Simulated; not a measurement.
# Calculations on Bi$_{2}$Te$_{3}$ and related structures

### Relaxation

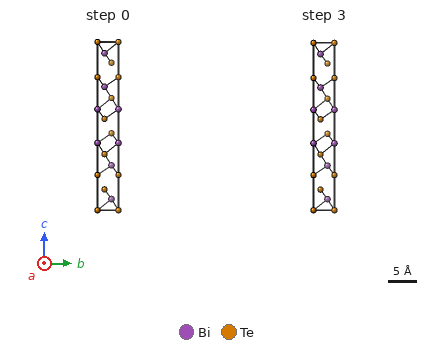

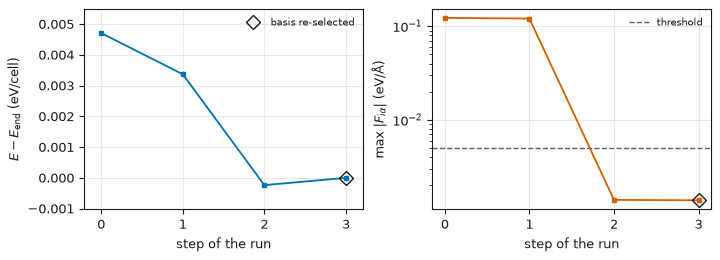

First and last geometry of a relaxation of solid Bi₂Te₃ (set up in R-3m), with the history of the run. The picture is a ball-and-stick view of the conventional cell (3 times the calculation's cell), seen along the a axis. Lengths and directions refer to the drawn axes.

All numbers below come from DFT PBEsol, scalar-relativistic, plane waves, PAW.

Input
```yaml
crystal:
  lattice:
    - [2.1930005584, 1.2661294627, 10.16567]
    - [-2.1930005584, 1.2661294627, 10.16567]
    - [0.0, -2.5322589254, 10.16567]
  atoms:
    - { symbol: Bi, position: [0.4, 0.4, 0.4] }
    - { symbol: Bi, position: [0.6, 0.6, 0.6] }
    - { symbol: Te, position: [0.0, 0.0, 0.0] }
    - { symbol: Te, position: [0.2095, 0.2095, 0.2095] }
    - { symbol: Te, position: [0.7905, 0.7905, 0.7905] }
basis:
  ecutwfc: 420
kpoints:
  mp_grid: { grid: [12, 12, 12] }
hamiltonian:
  xc: pbesol
scf:
  occupations: { method: gaussian, width: 0.01 }
output:
  forces: true
  stress: true
  eigenvalues: true
  write_density: true
  write_potential: true
  elf: true
  volumetric_format: npy
relax:
  adjacent_minimum: "off"
  f_tol: 0.005
  max_steps: 80
  cell: { stress_tol: 0.05 }
```

Launched with:
```bash
dft run input.yaml --threads 2 --pin off --max-ram 5120MiB --backend cpu --events-out ev --progress --plain --runs-dir out
```

Q: Did the run converge, and what did it change?

A: It converged. After 2 accepted moves (3 points after the start) the energy has fallen by 4.7 meV per cell of the calculation. The largest force component goes from 0.12 to 0.0014 eV/Å. Pressure: −0.60 GPa at the start and −0.01 GPa at the end. The SCF was repeated once at an unchanged geometry on a basis and grid sized afresh for the cell, which shifted the energy by 0.2 meV per cell of the calculation at most. The largest moves relative to the cell, 0.015 Å, are those of Te4 and Te5. Te5 goes along −c. Largest moves by element: Te 0.015 Å, Bi 0.005 Å. Cell: a = b 4.386 → 4.381 Å (−0.1 %), c 30.497 → 30.323 Å (−0.6 %). Volume −0.8 %. Some distances before and after: Bi1–Te5 3.074 → 3.061 Å, Bi1–Te3 3.247 → 3.235 Å. The space group stays R-3m (No. 166).

### Relaxation

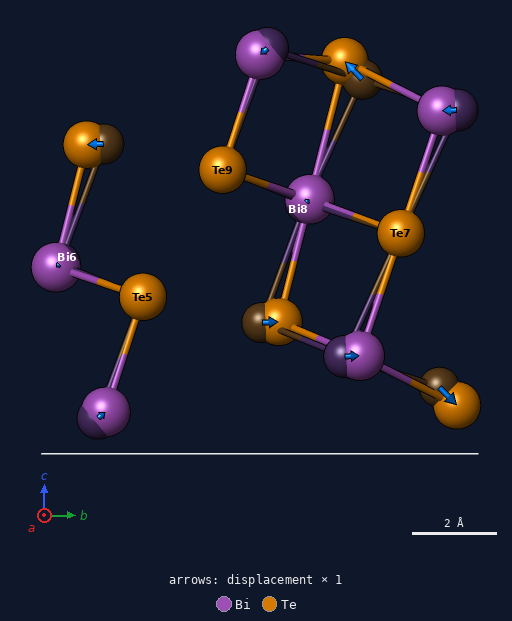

A relaxation of a slab of composition Bi$_{6}$Te$_{7}$ (cut from the R-3m phase). The starting structure is drawn faded, the final one solid; blue arrows show the displacements, at their true length.

The picture is a ball-and-stick view of the cell of the calculation, outlined in the plane, without the vacuum, seen along the a axis.

Case: (0 1 2) slab, atoms relaxed. The slab is the (0 1 2) face of Bi2Te3.

These are results of an electronic-structure code, DFT PBEsol, scalar-relativistic, plane waves, PAW, not measurements.

Input file:
```yaml
crystal:
  lattice:
    - [4.3808388136, 0.0, 0.0]
    - [0.0, 10.4194134089, 0.0]
    - [0.0, 0.0, 23.8356327652]
  atoms:
    - { symbol: Bi, position: [0.0, 0.1287949077, 0.3146549569] }
    - { symbol: Te, position: [0.5, 0.9116110422, 0.3455908208] }
    - { symbol: Bi, position: [0.0, 0.6944271766, 0.3765266848] }
    - { symbol: Te, position: [0.5, 0.5045056123, 0.4104446376] }
    - { symbol: Te, position: [0.0, 0.2303275142, 0.4351461832] }
    - { symbol: Bi, position: [0.5, 0.0404059499, 0.469064136] }
    - { symbol: Te, position: [0.0, 0.8232220843, 0.5] }
    - { symbol: Bi, position: [0.5, 0.6060382188, 0.530935864] }
    - { symbol: Te, position: [0.0, 0.4161166544, 0.5648538168] }
    - { symbol: Te, position: [0.5, 0.1419385564, 0.5895553624] }
    - { symbol: Bi, position: [0.0, 0.952016992, 0.6234733152] }
    - { symbol: Te, position: [0.5, 0.7348331265, 0.6544091792] }
    - { symbol: Bi, position: [0.0, 0.517649261, 0.6853450431] }
basis:
  ecutwfc: 420
kpoints:
  mp_grid: { grid: [8, 4, 1] }
hamiltonian:
  xc: pbesol
scf:
  occupations: { method: gaussian, width: 0.05 }
output:
  forces: true
  eigenvalues: true
  write_density: true
  write_potential: true
  elf: true
  volumetric_format: npy
relax:
  adjacent_minimum: "off"
  f_tol: 0.02
  max_steps: 60
efield:
  axis: 3
  dipole_correction: true
  ramp_width: 0.04
```

Command:
```bash
dft run input.yaml --threads 2 --pin off --max-ram 5120MiB --backend cpu --events-out ev --progress --plain --runs-dir out
```

Which element moves most?

Tellurium: up to 0.60 Å, against 0.36 Å for bismuth.

What happened in the run?

Over 7 accepted moves (8 points after the start) the energy falls by 0.539 eV per cell of the calculation. Largest force component: 1.1 eV/Å at the start, 0.015 eV/Å at the end. The line search rejected the trial step at point 6 of the run, counted from 0. The largest moves, 0.60 Å, are those of Te2 and Te12. Te2 goes at 44° to the normal (−c side). By element the largest moves are Te 0.60 Å, Bi 0.36 Å. The lattice vectors keep their values. Some distances before and after: Bi1–Te2 3.235 → 2.984 Å, Bi11–Te12 3.235 → 3.407 Å, Bi1–Te5 3.061 → 2.892 Å, Bi3–Te7 3.235 → 3.087 Å. Among the angles between lasting bonds that change: Bi11–Te12–Bi13 180.0° → 162.2°, Bi8–Te12–Bi11 94.8° → 80.2°, Te7–Bi11–Te12 85.2° → 96.5°. Cost: 24 min on 2 threads of Arm Neoverse V1 (shared host), peak memory 2.6 GiB.

### A change

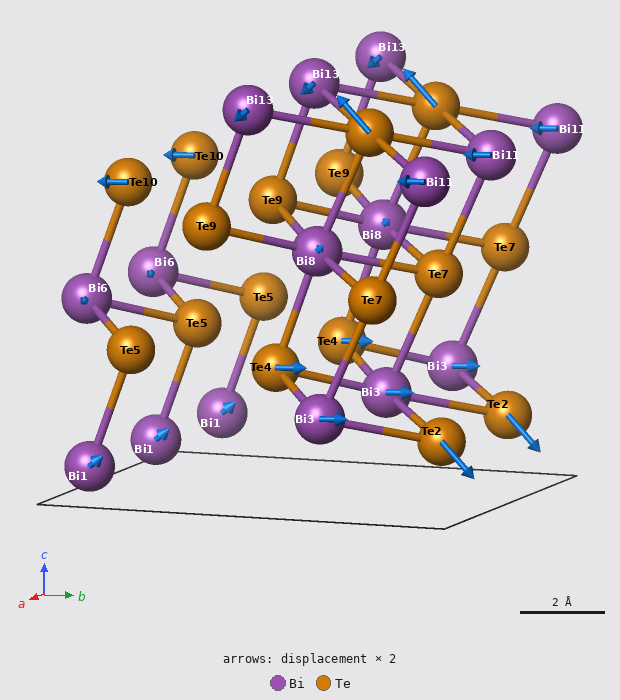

A (0 1 2) slab of Bi2Te3 as cut from the relaxed bulk. The blue arrows show how the atoms are displaced, magnified 2 times. A ball-and-stick model of the 2 × 1 repeat of the cell, outlined in the plane, without the vacuum, seen slightly off an axis.

These are results of DFT PBEsol, scalar-relativistic, plane waves, PAW, not measurements. Settings: plane-wave cutoff 420 eV; occupations gaussian; no spin polarisation. The k-mesh is chosen for each cell (12×12×12, 8×4×1). Smearing widths differ between the runs.

**What was done to the structure, and with what result?**

The atoms of the slab are relaxed at the bulk's in-plane cell. The slab isn't stoichiometric; relaxing it gains 0.095 J/m². The top spacing, between the Bi and Te planes, goes from 0.74 to 0.16 Å (−78.7 %), the bottom one (Bi to Te) from 0.74 to 0.16 Å (−78.7 %). The cell stays as it was. The largest moves relative to the structure's centre, 0.60 Å, are those of Te atoms. By element the largest moves are Te 0.60 Å, Bi 0.36 Å. Some distances before and after: Bi–Te 3.235 → 2.984 to 3.407 Å, Bi–Te 3.061 → 2.892 to 3.101 Å.
